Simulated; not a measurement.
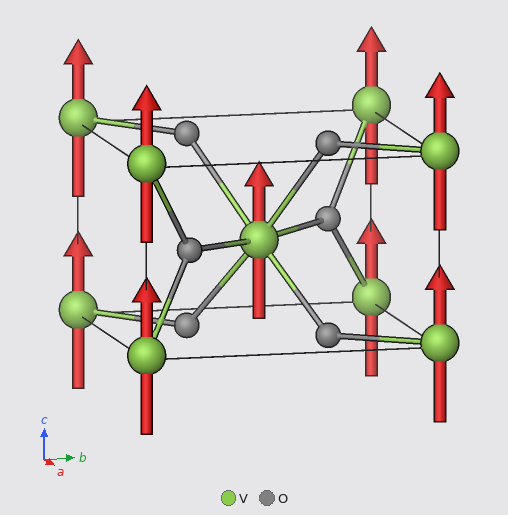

Structure drawing (ball-and-stick), viewed slightly off an axis. The simulation cell is drawn as a box. Arrows are the site magnetic moments above 0.25 μB (those induced on non-metal atoms are left out); longer means larger, and red and blue are up and down (without spin-orbit coupling the axis itself is arbitrary).

This is the state reached for VO$_{2}$. The numbers come from an electronic-structure code, DFT PBEsol, scalar-relativistic, plane waves, PAW, using a plane-wave cutoff of 420 eV, an 8×8×10 grid in reciprocal space, Gaussian smearing of 0.1 eV, collinear spins.

**How are the moments ordered?**

Ferromagnetic (within this cell). Site moments: 2 V +0.8 μB. The net spin moment of the whole cell is 2.0 μB, including what lies between the atoms and on sites without an arrow.

Provenance: a structure as deposited in the Crystallography Open Database. The cell was then strained or its atoms displaced on purpose. A calculation with the program used it as input.

At this level of theory the cell isn't at rest (force components up to 0.7 eV/Å), so its distances can differ from those at equilibrium, the more so the softer the solid, and its magnetic state may change on relaxation.

The PBEsol single point behind this (6 atoms in its input) needed 4 min of wall time on one thread of Intel Xeon at 2.5 GHz (Skylake/Cascade Lake), with a peak memory of 0.89 GiB. The command was `dft run input.yaml --threads 1 --pin off --max-ram 2560MiB --backend cpu --events-out ev --progress --plain --runs-dir out`. The host was shared with other jobs. The program was a development build.
